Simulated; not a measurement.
## Single-point calculation of CdS

- system: CdS (slab, 6 atoms in the cell)
- method: DFT PBEsol, scalar-relativistic, plane waves, PAW, no spin polarisation

The structure derives from an entry of the Crystallography Open Database. It belongs to a series of runs on one base structure; here: the film alone at its places in the stack. Figures and captions count atoms from 1; the log counts them from 0 in places.

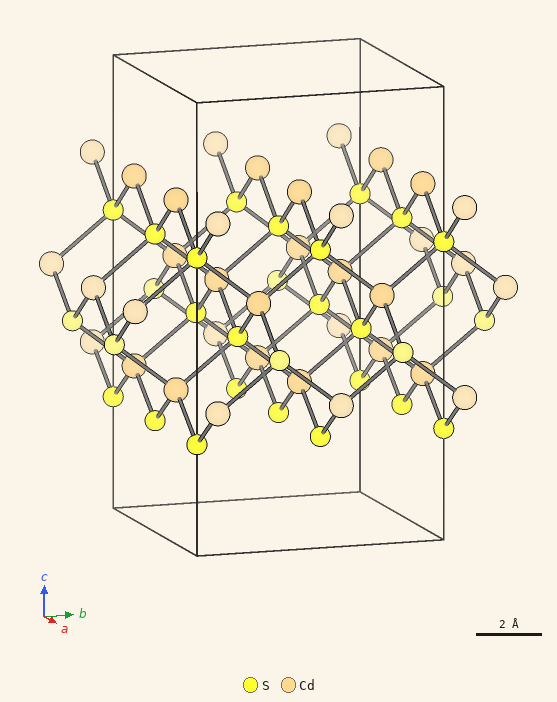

**Figure 1.** The structure (ball-and-stick view of the 2 × 2 repeat of the cell, with the vacuum cut short, seen slightly off an axis; neighbours outside the cell are drawn fainter). An atom can appear more than once, as a periodic image.

The input
```yaml
crystal:
  lattice:
    - [4.0583734765, 0.0, 0.0]
    - [0.0, 4.0583734765, 0.0]
    - [0.0, 0.0, 30.6575756952]
  atoms:
    - { symbol: S, position: [0.0, 0.0, 0.5159695937] }
    - { symbol: Cd, position: [0.5, 0.0, 0.5603468694] }
    - { symbol: S, position: [0.5, 0.5, 0.6112425924] }
    - { symbol: Cd, position: [1.0, 0.5, 0.6578583973] }
    - { symbol: S, position: [0.0, 0.0, 0.7093014271] }
    - { symbol: Cd, position: [0.5, 0.0, 0.7569507568] }
basis:
  ecutwfc: 420
kpoints:
  mp_grid: { grid: [7, 7, 1] }
hamiltonian:
  xc: pbesol
scf:
  occupations: { method: gaussian, width: 0.05 }
output:
  forces: true
  stress: true
  eigenvalues: true
  write_density: true
  write_potential: true
  elf: true
  volumetric_format: npy
efield:
  axis: 3
  dipole_correction: true
  ramp_width: 0.04
```

Launched with:
```bash
dft run input.yaml --threads 4 --pin off --max-ram 10240MiB --backend cpu --events-out ev --progress --plain --runs-dir out
```

Log
```
Engine: dft, aarch64-unknown-linux-gnu
Pseudopotentials: kind: paw
Pseudopotential: S, paw, valence charge 6, recommended cutoff 420 eV (normal), S.paw
Pseudopotential: Cd, paw, valence charge 20, recommended cutoff 420 eV (normal), Cd.paw
Functional definition: PBEsol
  exchange = pbesol_x
  correlation = pbesol_c
Crystal: 6 atoms, lattice volume = 504.942 Å³
Basis set: ecut = 420 eV, 9895 PW (Γ), exchange–correlation on 60×60×432 points (8 copies of the dense FFT grid, shifted against one another)
Bands: 47, of which v1, the nominal top of the filled ones, is band 39 counted from 1 (38 counted from 0)
Symmetry: 4 space group operations
Space group: Pmm2 (ITA 25), of the structure as read, at distance tolerance 8.0e-5 Å
k-points: 16 of 49
Non-local potential: S, projectors of the file, l = 0: 2, l = 1: 2, l = 2: 2
Non-local potential: Cd, projectors of the file, l = 0: 3, l = 1: 2, l = 2: 2, l = 3: 1
PAW form: soft (Blöchl's): semilocal exchange-correlation on the pseudo side does not see the compensation charge
PAW frozen core: S, regenerated for the run's functional, and the local potential with it (the file was generated under x = pbe(κ = 0.804, μ = 0.2195149727645171), c = pbe(β = 0.06672455060314922))
PAW frozen core: Cd, regenerated for the run's functional, and the local potential with it (the file was generated under x = pbe(κ = 0.804, μ = 0.2195149727645171), c = pbe(β = 0.06672455060314922))
PAW one-centre angular grid: S, 110 points (default); XC on 64 Gauss nodes
PAW one-centre angular grid: Cd, 590 points (default); XC on 64 Gauss nodes
Initial density: superposition of atomic densities (neutral atoms: chi_scale 0, normalization atom), corrected by the library's trained network
Initial wavefunctions: pseudopotential atomic-orbital guess
Functional: x = pbesol(κ = 0.804, μ = 0.12345679012345678), c = pbesol(β = 0.046)
SCF iter   1: F=—  HF=-27207.211298 eV  |F-HF|=—  |Δ(HF+E_count)|=         —  Δρ=3.98e-3  dr2=1.33e0  ethr=1.77e-3  p=0.262 e·Å  D=9.38e-2 V/Å  ΔV_dip=-2.87 eV  dr2_dipole=4.73e-1  V_vac-E_F(+/−)=4.07/6.94 eV  ⟨swp⟩=10.4  Hψ=3745  notcnv=0  defer=9
efield: sawtooth ramp at fractional position 0.1165 (placed from the atoms, in the widest stretch of the axis that holds none; the zero of the levels goes with the place), width 0.0400; the density the first Hamiltonian is built on has a dipole p = 0.262 e·Å; the dipole correction subtracts the counter field D = 9.38e-2 V/Å, which shifts the + side's vacuum level by -2.87 eV against the − side's; the planar-averaged density in the ramp window peaks in size at 2.4e-7 e/Å³
preconditioner: auto → LDOS  [metal: Δε(μ)=0.011 eV  Ē_g=10.351 eV  σ=0.050 eV  W_gap=0.12  n_scr=70 (ndim 8)  ℏωp=12.1 eV  f_vac=0.658  D(μ)=7.80/eV (n_scr^D=44)  β→1.0]
SCF iter   2: F=—  HF=-27207.187773 eV  |F-HF|=—  |Δ(HF+E_count)|=   2.35e-2  Δρ=2.18e-3  dr2=7.71e-2  ethr=1.71e-3  p=0.276 e·Å  D=9.89e-2 V/Å  ΔV_dip=-3.03 eV  dr2_dipole=2.12e-2  V_vac-E_F(+/−)=4.00/7.04 eV  ⟨swp⟩=1.7  Hψ=912  notcnv=0  defer=29
SCF iter   3: F=—  HF=-27207.184472 eV  |F-HF|=—  |Δ(HF+E_count)|=   3.30e-3  Δρ=8.37e-4  dr2=6.01e-3  ethr=9.88e-5  p=0.278 e·Å  D=9.98e-2 V/Å  ΔV_dip=-3.06 eV  dr2_dipole=8.26e-6  V_vac-E_F(+/−)=4.00/7.06 eV  ⟨swp⟩=2.0  Hψ=1190  notcnv=0  defer=37
SCF iter   4: F=—  HF=-27207.183938 eV  |F-HF|=—  |Δ(HF+E_count)|=   5.33e-4  Δρ=6.20e-4  dr2=7.19e-3  ethr=7.71e-6  p=0.279 e·Å  D=1.00e-1 V/Å  ΔV_dip=-3.07 eV  dr2_dipole=1.67e-3  V_vac-E_F(+/−)=4.00/7.07 eV  ⟨swp⟩=2.0  Hψ=1322  notcnv=0  defer=37
SCF iter   5: F=—  HF=-27207.183430 eV  |F-HF|=—  |Δ(HF+E_count)|=   5.09e-4  Δρ=3.06e-4  dr2=1.36e-3  ethr=7.71e-6  p=0.281 e·Å  D=1.01e-1 V/Å  ΔV_dip=-3.09 eV  dr2_dipole=1.68e-4  V_vac-E_F(+/−)=4.00/7.09 eV  ⟨swp⟩=2.0  Hψ=1086  notcnv=0  defer=37
SCF iter   6: F=—  HF=-27207.183256 eV  |F-HF|=—  |Δ(HF+E_count)|=   1.74e-4  Δρ=1.24e-4  dr2=4.20e-4  ethr=1.74e-6  p=0.281 e·Å  D=1.01e-1 V/Å  ΔV_dip=-3.09 eV  dr2_dipole=4.84e-5  V_vac-E_F(+/−)=4.00/7.10 eV  ⟨swp⟩=2.4  Hψ=1202  notcnv=0  defer=37
SCF iter   7: F=—  HF=-27207.183208 eV  |F-HF|=—  |Δ(HF+E_count)|=   4.76e-5  Δρ=6.46e-5  dr2=1.74e-4  ethr=5.38e-7  p=0.281 e·Å  D=1.01e-1 V/Å  ΔV_dip=-3.09 eV  dr2_dipole=3.72e-5  V_vac-E_F(+/−)=4.01/7.10 eV  ⟨swp⟩=2.3  Hψ=908  notcnv=0  defer=37
SCF iter   8: F=—  HF=-27207.183161 eV  |F-HF|=—  |Δ(HF+E_count)|=   4.74e-5  Δρ=4.21e-5  dr2=3.72e-5  ethr=2.23e-7  p=0.280 e·Å  D=1.00e-1 V/Å  ΔV_dip=-3.08 eV  dr2_dipole=2.07e-6  V_vac-E_F(+/−)=4.02/7.09 eV  ⟨swp⟩=2.2  Hψ=883  notcnv=0  defer=37
SCF iter   9: F=—  HF=-27207.183502 eV  |F-HF|=—  |Δ(HF+E_count)|=   3.41e-4  Δρ=1.67e-5  dr2=9.46e-6  ethr=4.76e-8  p=0.280 e·Å  D=1.00e-1 V/Å  ΔV_dip=-3.07 eV  dr2_dipole=1.27e-6  V_vac-E_F(+/−)=4.02/7.09 eV  ⟨swp⟩=2.1  Hψ=983  notcnv=0  defer=37
SCF iter  10: F=—  HF=-27207.183501 eV  |F-HF|=—  |Δ(HF+E_count)|=   4.37e-7  Δρ=7.19e-6  dr2=5.88e-7  ethr=1.21e-8  p=0.280 e·Å  D=1.00e-1 V/Å  ΔV_dip=-3.07 eV  dr2_dipole=5.95e-8  V_vac-E_F(+/−)=4.02/7.09 eV  ⟨swp⟩=2.0  Hψ=863  notcnv=0  defer=37
SCF iter  11: F=-27207.183501 eV  HF=-27207.183501 eV  |F-HF|=1.21e-8  |Δ(HF+E_count)|=   2.68e-8  Δρ=1.84e-6  dr2=6.63e-8  ethr=1.28e-10  p=0.279 e·Å  D=1.00e-1 V/Å  ΔV_dip=-3.07 eV  dr2_dipole=1.87e-8  V_vac-E_F(+/−)=4.02/7.09 eV  ⟨swp⟩=25.9  Hψ=6436  notcnv=0
SCF 1 converged in 11 iterations: F = -27207.183501 eV  dr2 = 6.63e-8
  greatest PAW one-centre occupation: 1.000 electrons in one spin orbital (limit 2), on the Cd atom at site 1 (counted from 0), in its partial waves of l = 0
```

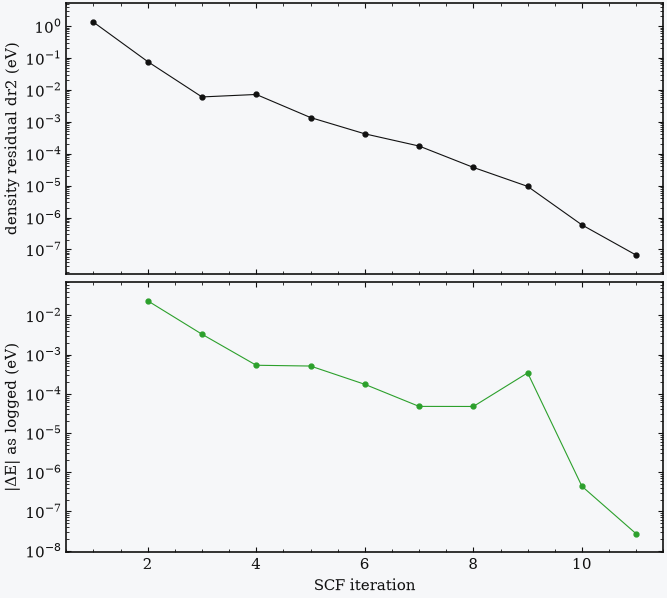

**Figure 2.** Convergence of the self-consistent field: density residual dr2 and size of the energy change against the SCF iteration. The residual falls almost steadily, with no more than small rises.

```
WARN: The output density's exchange-correlation potential varies sharply where the density is thin. Do not read a vacuum level from v_tot or v_xc, or from such a field of the output density. On a cell that repeats whose density bears no net charge and no dipole along the vacuum's axis use v_es (v_loc + v_h of the components); under efield.dipole_correction with no amplitude use v_es + v_field, which holds any external_charges[].barrier, or the levels of the report's work_function block, which leave it out; under a non-zero efield.amplitude the vacuum is tilted and has no level; on a cell that repeats and bears such a dipole with no correction it is tilted too, and efield.dipole_correction with no amplitude gives each side of its ramp a level where efield: is served; in a cell that repeats whose density bears a net charge (total_charge, or a fill off its count) it is curved and has none; of a slab under crystal.periodic whose density bears no net charge use v_es, which has a level on each side, short of where the two are joined; of another it falls or rises all the way out and has none; of a slab beside external_charges read slab_vacuum_level instead, which it has where they leave it neutral. The grid or the basis barely resolves most such structure, and the values can differ between equally converged runs; as a rule a tighter scf.convergence.dr2_threshold does not remove it. Where the density itself ripples (under the LDA too) a higher basis.ecutwfc lessens it. The files hold the spikes' plane waves up to the density's cutoff. Files: v_tot_of_output_density and the like, and their columns of v_z.tsv (output.write_potential); v_xc_of_output_density and the like, and their columns of v_comp_z.tsv (output.write_potential_components). Measured: with its Gaussian average of σ = 0.25 Å subtracted twice, the exchange-correlation potential is over 0.1 eV at 20 of the grid points where the equally averaged density (valence and model cores) is under 1e-3 e/Å³, and 0.196 eV at the most among them, at an averaged density of 8.2e-4 e/Å³. The input density's (outcome.potential() and, of a run that writes arrays, v_tot and v_xc) is over 0.1 eV, so measured, at 80 points of its own thin density, 0.194 eV at the most. See output.write_potential in the manual, Limitations
SCF converged after 11 iterations
Free energy (F): -27207.183501 eV
Harris-Foulkes:  -27207.183501 eV  (|F-HF|=1.21e-8)
Internal energy: -27207.174015 eV  (E = F + TS)
E sigma→0 (E₀):  -27207.178758 eV
Entropy (-TS):   -0.009487 eV (-1.581 meV/atom)
Fermi energy:    -1.750677 eV
Dipole field:    D = 0.100043 V/Å  (p = 0.279167 e·Å, saw-weighted, corrected)
Work function:   Φ+ = 4.0251 eV   Φ− = 7.0921 eV
Levels:          The Fermi level and band energies are counted from a zero that moves with the ramp; work functions are not
--- Per-component energies (eV) ---
  E_band       = -2234.358232
  E_kinetic    = 1830.321565
  E_local      = -98712.460628  (includes V_loc(G=0)·N_el)
  E_nonlocal   = 195.944020
  E_hartree    = 48503.788457
  E_xc         = -810.288246
  E_vxc        = -919.191756  (∫ρ·V_xc dr)
  E_paw        = -13794.030776  (= ΣΔE_a)
  E_vpaw       = -1633.910168  (= ΣTr[D̂ρ^β])
  E_aug_tail   = 0.000042  (compensation charges beyond the density's cutoff)
  E_efield     = 0.013964  (sawtooth field / dipole correction)
  E_vefield    = -2.665897  (∫n·V_field dr)
  E_ewald      = 35578.325860
  E_core_change = 1.211727  (= ΣΔE_core)
  E_smearing   = -0.009487  (= −TS)
  E_closure    = -0.000000  (closes the sum)
  Σ components = -27207.183501   (vs F -27207.183501, Δ=0.00e0)
--- Forces (eV/Å), atoms counted from 1 ---
  atom   1  S      0.00000000     0.00000000     0.01796440
  atom   2  Cd     0.00000000     0.00000000    -0.22556539
  atom   3  S      0.00000000     0.00000000     0.41966237
  atom   4  Cd     0.00000000     0.00000000    -0.31548531
  atom   5  S      0.00000000     0.00000000     0.28705826
  atom   6  Cd     0.00000000     0.00000000    -0.18366462
  max |Σ_I F_I| component: 3.03e-5 eV/Å
--- Stress (GPa, compression-positive) ---
        0.266091       0.000000       0.000000
        0.000000      -0.490468       0.000000
        0.000000       0.000000      -0.034549
  P = ⅓ Tr σ = -0.0863 GPa (-0.863 kbar)
--- Band table (eV; the first three rows and the last of 16) ---
  k-point 0: bands = ["-104.4047", "-103.6989", "-102.7650", "-65.5499", "-65.4949", "-65.4585", "-64.8260", "-64.7942", "-64.7778", "-63.8946", "-63.8682", "-63.8264", "-15.0825", "-14.2306", "-12.9737", "-10.7119", "-10.6059", "-10.4424", "-10.4187", "-10.3454", "-10.0595", "-10.0204", "-9.8827", "-9.8519", "-9.6824", "-9.1651", "-9.1119", "-8.9274", "-8.7725", "-8.7388", "-6.3270", "-4.6487", "-4.1285", "-4.0201", "-3.0719", "-2.9487", "-2.8929", "-1.7848", "-1.7545", "-1.5677", "0.1735", "1.0296", "1.9705", "2.2402", "2.4336", "3.0174", "3.4921"]
  k-point 1: bands = ["-104.4047", "-103.6989", "-102.7650", "-65.5500", "-65.4949", "-65.4585", "-64.8261", "-64.7942", "-64.7778", "-63.8947", "-63.8682", "-63.8264", "-15.0487", "-14.2030", "-12.9543", "-10.7099", "-10.5980", "-10.4290", "-10.4208", "-10.3535", "-10.0572", "-10.0144", "-9.8488", "-9.8128", "-9.6956", "-9.1627", "-9.0807", "-8.9011", "-8.7523", "-8.7391", "-6.2606", "-5.0631", "-4.0856", "-4.0509", "-3.7329", "-3.0336", "-2.3953", "-1.9145", "-1.7996", "-1.6884", "0.4951", "1.1753", "2.2757", "2.4462", "2.6556", "2.8046", "3.2126"]
  k-point 2: bands = ["-104.4047", "-103.6989", "-102.7650", "-65.5501", "-65.4949", "-65.4585", "-64.8262", "-64.7942", "-64.7778", "-63.8948", "-63.8682", "-63.8264", "-14.9718", "-14.1400", "-12.9097", "-10.7054", "-10.5873", "-10.4474", "-10.3759", "-10.3716", "-10.0523", "-9.9863", "-9.7696", "-9.7246", "-9.7104", "-9.1576", "-8.9936", "-8.8344", "-8.7819", "-8.6661", "-6.2446", "-5.7349", "-4.7868", "-3.9438", "-3.8641", "-2.9478", "-2.4159", "-2.0244", "-1.8428", "-1.7480", "0.6553", "1.2845", "1.8124", "2.4965", "2.8621", "3.4221", "3.7769"]
  k-point 15: bands = ["-104.4047", "-103.6989", "-102.7650", "-65.5502", "-65.4948", "-65.4589", "-64.8264", "-64.7941", "-64.7782", "-63.8950", "-63.8682", "-63.8268", "-14.7673", "-13.9427", "-12.7093", "-10.5091", "-10.5039", "-10.4252", "-10.3543", "-10.3353", "-9.8942", "-9.8715", "-9.7504", "-9.6314", "-9.4577", "-8.9606", "-8.9531", "-8.8046", "-8.5811", "-8.4238", "-6.3971", "-6.2471", "-5.5701", "-4.9917", "-4.5898", "-4.1226", "-3.5929", "-2.4911", "-2.4517", "-1.0104", "-0.1942", "1.8177", "2.0063", "2.9693", "3.1686", "3.4693", "4.1603"]
```

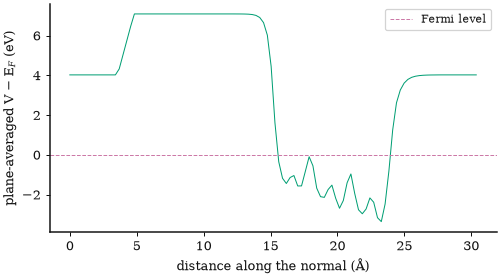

**Figure 3.** Plane average of the electrostatic potential energy of an electron across the cell, from the Fermi level. The vacuum level lies 4.03 eV above the Fermi level on the upper side and 7.09 eV on the lower.

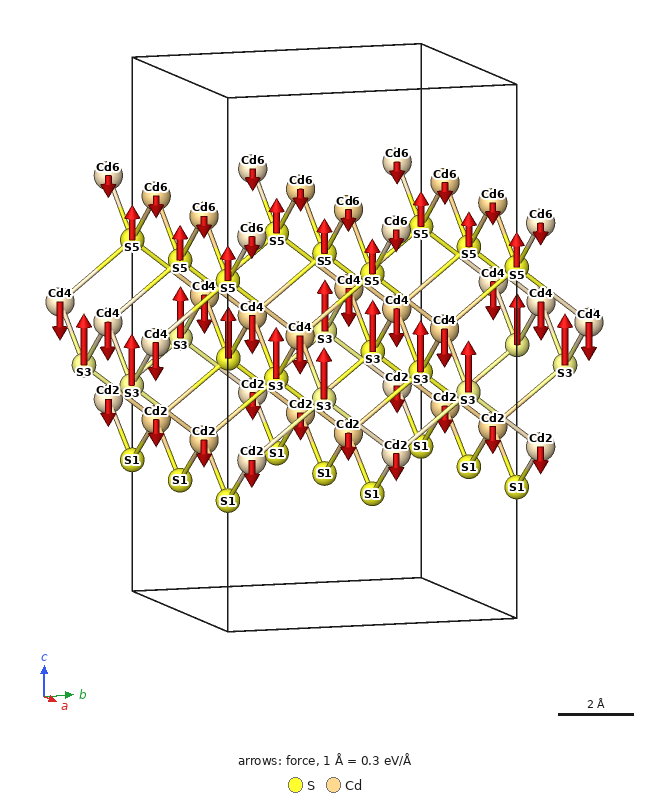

**Figure 4.** Forces on the atoms as red arrows (ball-and-stick view of the 2 × 2 repeat of the cell, with the vacuum cut short, seen slightly off an axis; neighbours outside the cell are drawn fainter; atoms are numbered from 1 in the order of the input); the smallest are left out. The largest act on S3 (0.42 eV/Å); Cd4 (0.32 eV/Å); S5 (0.29 eV/Å); Cd2 (0.23 eV/Å), among others. The geometry is not a stationary point of this energy.

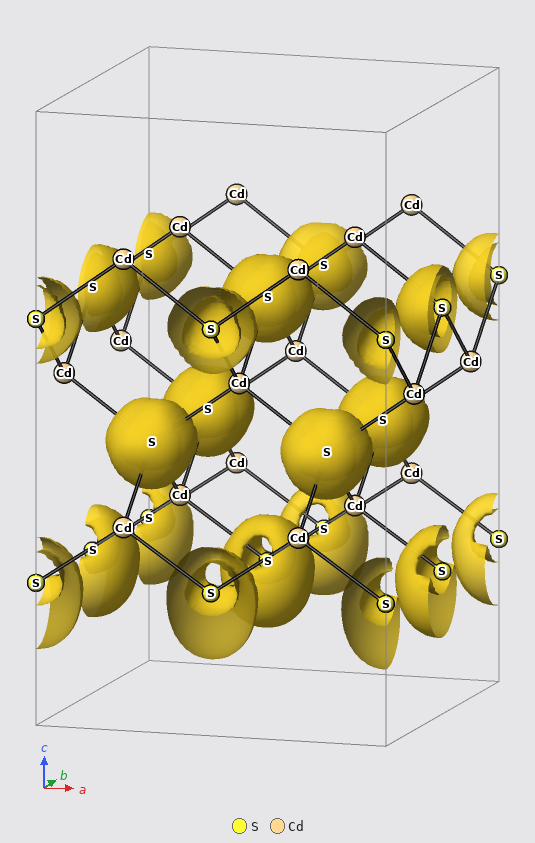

**Figure 5.** Isosurface of the ELF at 0.8 (yellow), seen slightly off an axis. Core shells and regions of very low density are left out. Sticks mark near contacts. Along the contacts the grid gives the following. Cd–S (2.44 Å): the ELF is about 0.35 at the midpoint. Cd–S (2.50 Å): the ELF is about 0.35 at the midpoint. The plotted fields are those of the smooth pseudo-waves, so they aren't physical inside the PAW spheres.

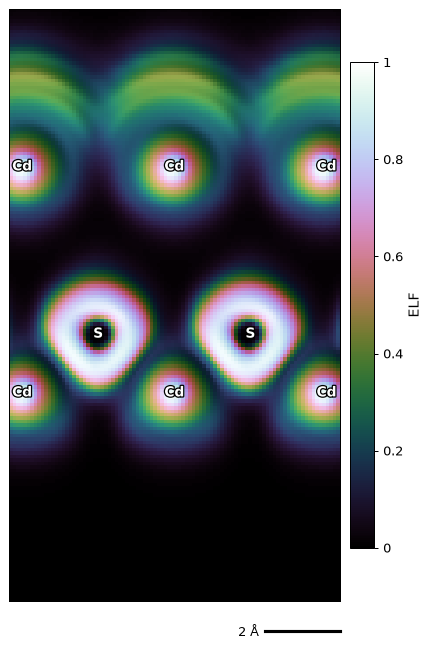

**Figure 6.** Electron localisation function on the (100) plane of the calculation cell, a cut from vacuum to vacuum. Atoms in the plane: Cd and S. Cd–S (2.56 Å): the ELF peaks at about 0.90 in the valence shell of S, 0.8 Å from its nucleus, and drops to about 0.15 between the two atoms. The strong features right at Cd lie inside the PAW spheres (semicore, d or f shells) and say nothing about bonding.

Key numbers

| quantity | value |
| --- | --- |
| outcome | converged |
| electrons treated | 78 |
| free energy | −27207.1835 eV |
| vacuum level above the Fermi level, top face | 4.03 eV |
| vacuum level above the Fermi level, bottom face | 7.09 eV |
| Fermi energy | −1.751 eV |
| gap on the k-point mesh | 0.006 eV |
| vacuum level above the Fermi level (upper face) | 4.03 eV |
| largest force (length of the vector) | 0.420 eV/Å |
| hardware | 4 threads of Arm Neoverse V1, 24 GiB of memory available, shared host |
| wall time | 16 s (CPU time 61 s) |
| peak memory | 1 GiB |

Warnings of the run: the exchange-correlation potential is rough where the density is thin.
